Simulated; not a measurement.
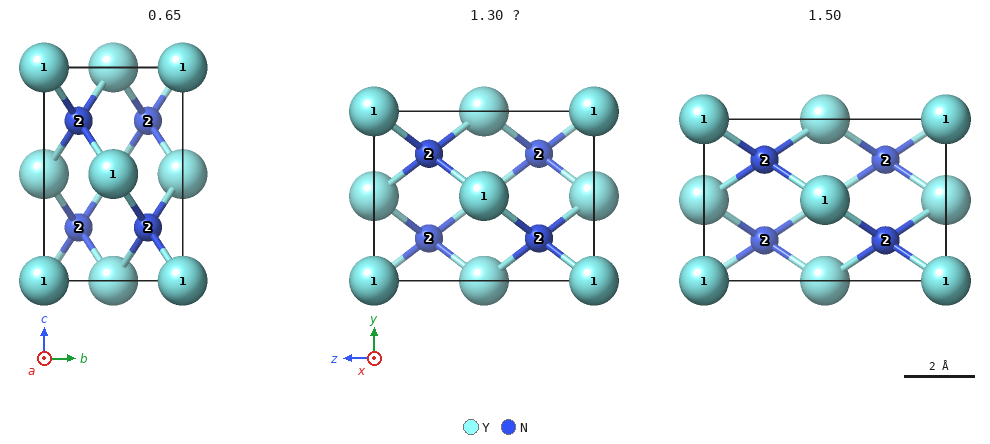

Solid YN (F-43m): the ratio of the cell's length along z to its lengths across, counted as 1 for the reference, is changed at fixed volume (a tetragonal or Bain path), with the atoms kept at their fractional coordinates. x, y and z are the Cartesian axes of the input. The picture is a ball-and-stick view of the conventional cell (4 times the calculation's cell), seen along the a axis. Lengths and directions refer to the drawn axes.

All numbers below come from an electronic-structure code, DFT PBEsol, scalar-relativistic, plane waves, PAW. Settings: plane-wave cutoff 420 eV; k-point mesh 10 × 10 × 10; occupations gaussian; smearing width 0.05 eV; no spin polarisation. Energies (free energies at the smearing named) are counted from the cell as listed in its source, which wasn't relaxed.

| axial ratio over its reference value | energy change (meV/atom) |
| --- | --- |
| 0.650 | 99 |
| 0.707 | 59 |
| 0.780 | 34 |
| 0.850 | 19 |
| 0.920 | 7 |
| 0.960 | 2 |
| 1.000 | 0 |
| 1.050 | 4 |
| 1.100 | 17 |
| 1.200 | 83 |
| 1.300 | ? |
| 1.414 | 433 |
| 1.500 | 656 |

**Estimate the missing energy from the other rows, and compare with the calculation.**

A straight line between the two neighbours gives 247 meV/atom. A cubic through the four nearest rows (1.100, 1.200, 1.414, 1.500) gives, with Lagrange weights, (−0.1815)(17) + (0.7103)(83) + (0.6922)(433) + (−0.2209)(656) = 211 meV/atom. The calculation gives 209 meV/atom, so the cubic is 2 meV/atom too high and the straight line 38 meV/atom too high, as the curve bends upwards here.

The whole profile:

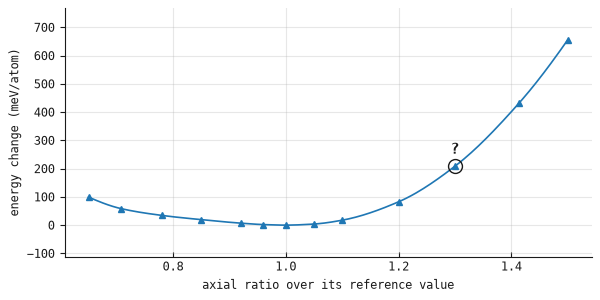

Time and hardware: 13 of the runs behind this (PBEsol single point; inputs of 2 atoms) took 2.6 to 5 s of wall time each (median 4.6 s), on one thread (processor not recorded). The program was a development build.
